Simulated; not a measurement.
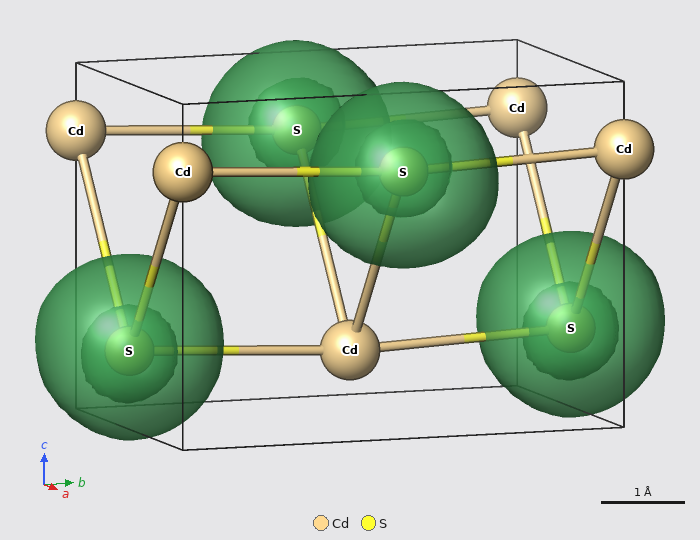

The picture shows: CdS. Isosurface of the ELF at 0.75 (green), seen slightly off an axis. Core shells and regions of very low density are left out. Sticks mark near contacts.

Space group Pmmn; a structure from a database of computed crystals, not necessarily the ambient phase; changed on purpose from its base cell (strained and moved within the space group); not relaxed (largest force 0.4 eV/Å); computed pressure about −3 GPa in this cell.

Theory: DFT PBE, scalar-relativistic, plane waves, PAW.

Core electrons are frozen (PAW), and the valence fields are smoothed inside the atomic spheres.

Question: What do the ELF domains correspond to?

Answer: At this value the surface marks out two regions wrapped around S (the valence shell of each), counted in one cell of 4 atoms. Any copies at cell faces, edges or corners count once.

Values along some short contacts:
Cd–S (2.61 Å): the ELF peaks at about 0.85 in the valence shell of S, 0.8 Å from its nucleus, and drops to about 0.15 between the two atoms. Cd–S (2.85 Å): the ELF peaks at about 0.85 in the valence shell of S, 0.9 Å from its nucleus, and drops to about 0.10 between the two atoms.

The PBE single point behind this (4 atoms in its input) took 38 s (wall time) on one thread (processor not recorded). The command was `dft run input.yaml --threads 1 --pin off --max-ram 1331MiB --backend cpu --events-out ev --progress --plain --runs-dir out`. The program was a development build.
